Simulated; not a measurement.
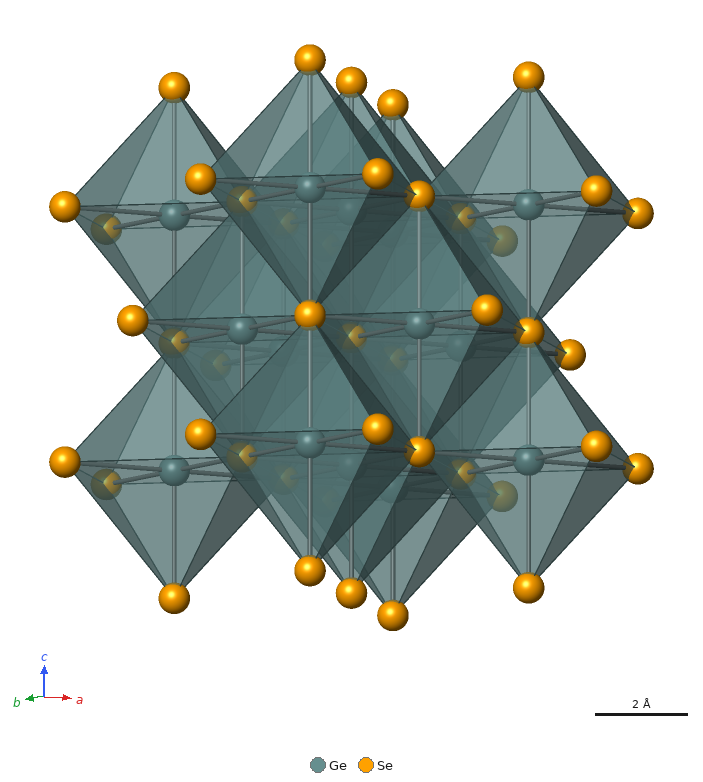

**Figure 1.** The starting structure (polyhedral view of the cell 4 times as large as that of the calculation, set on its symmetry axes, seen at an oblique angle; polyhedra are completed across the faces of the cell).

GeSe: molecular dynamics

The run: molecular dynamics of GeSe (Fm-3m, 2 atoms in the cell). Method and program: DFT PBE, scalar-relativistic, plane waves, PAW.

The structure derives from a Materials Project entry. It belongs to a series of runs on one base structure; here: input drawn at random.

### The input
```yaml
crystal:
  lattice:
    - [0.0, 2.8084536552, 2.8084536552]
    - [2.8084536552, 0.0, 2.8084536552]
    - [2.8084536552, 2.8084536552, 0.0]
  atoms:
    - { symbol: Ge, position: [0.0, 0.0, 0.0] }
    - { symbol: Se, position: [0.5, 0.5, 0.5] }
basis:
  ecutwfc: 340
kpoints:
  mp_grid: { grid: [8, 8, 8] }
hamiltonian:
  xc: pbe
scf:
  occupations: { method: gaussian, width: 0.1 }
  max_iter: 61
output:
  forces: true
  stress: true
  eigenvalues: true
md:
  n_steps: 4
  timestep: 1.0
  ensemble: nvt_langevin
```

Machine: 1 thread of Arm Neoverse N1, 98 GiB of memory available, shared host.

Launch command:
```bash
dft run input.yaml --threads 1 --pin off --max-ram 1331MiB --backend cpu --events-out ev --progress --plain --runs-dir out
```

### Output
```
Error: invalid value for `md.temperature`: is required — the nvt_* ensembles, npt_langevin and the maxwell_boltzmann velocity draw need a target temperature in K
```

### What the run reported

- outcome: refused by the program
- space group of the start (tolerance 0.01 Å): Fm-3m (225)

The program refused the input: “invalid value for `md.temperature`: is required — the nvt_* ensembles, npt_langevin and the maxwell_boltzmann velocity draw need a target temperature in K”

The PBE dynamics run behind this (2 atoms in its input) lasted 0.02 s of wall time on one thread of Arm Neoverse N1. The machine was shared, so the time is rough. The program was a development build.
